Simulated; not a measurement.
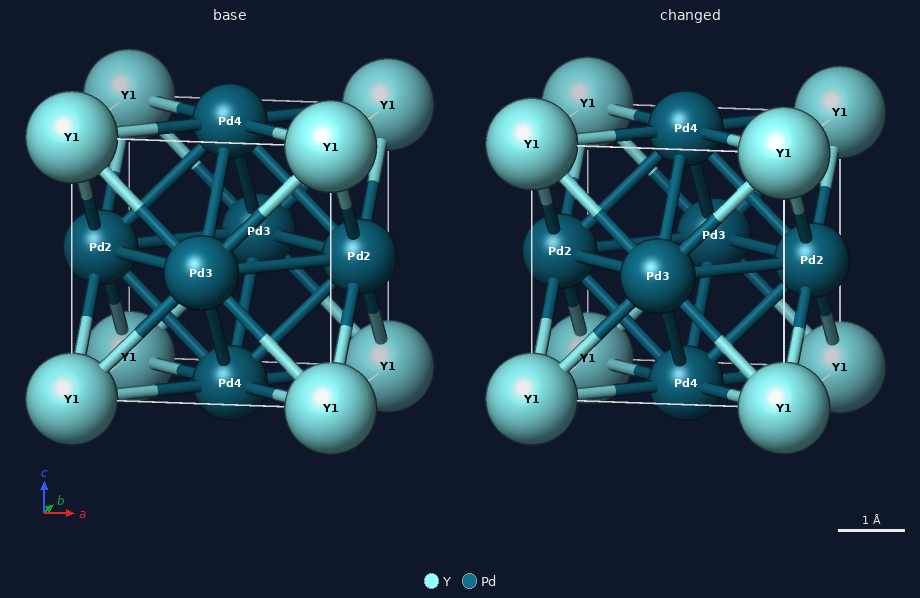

Left: a symmetric starting cell of YPd3. Right: the same structure after one change, at the same scale. The picture is a ball-and-stick view of the cell of the calculation, seen slightly off an axis.

Level of theory: DFT PBEsol, scalar-relativistic, plane waves, PAW. (plane-wave cutoff 420 eV; k-point mesh 10 × 10 × 10; occupations gaussian; smearing width 0.1 eV; no spin polarisation)

Question: Which change leads from the left to the right?

Answer: All lengths are scaled by −2.6 % (volume −7.6 %), the atoms keeping their fractional coordinates. No relaxation follows. The starting cell wasn't computed here and needn't be at equilibrium, so the pressure needn't be due to the change alone.

Question: And its effect?

Answer: The pressure is 12.4 GPa (not all of it need come from the change, since the unchanged cell can be under pressure at this level too). All forces vanish by symmetry. Near-neighbour distances before and after: Pd–Y 2.877 → 2.801 Å, Pd–Pd 2.877 → 2.801 Å. The space group stays Pm-3m (No. 221).

Time and hardware: the PBEsol single point behind this (4 atoms in its input) took 8 s on one thread (processor not recorded). The program was a development build.
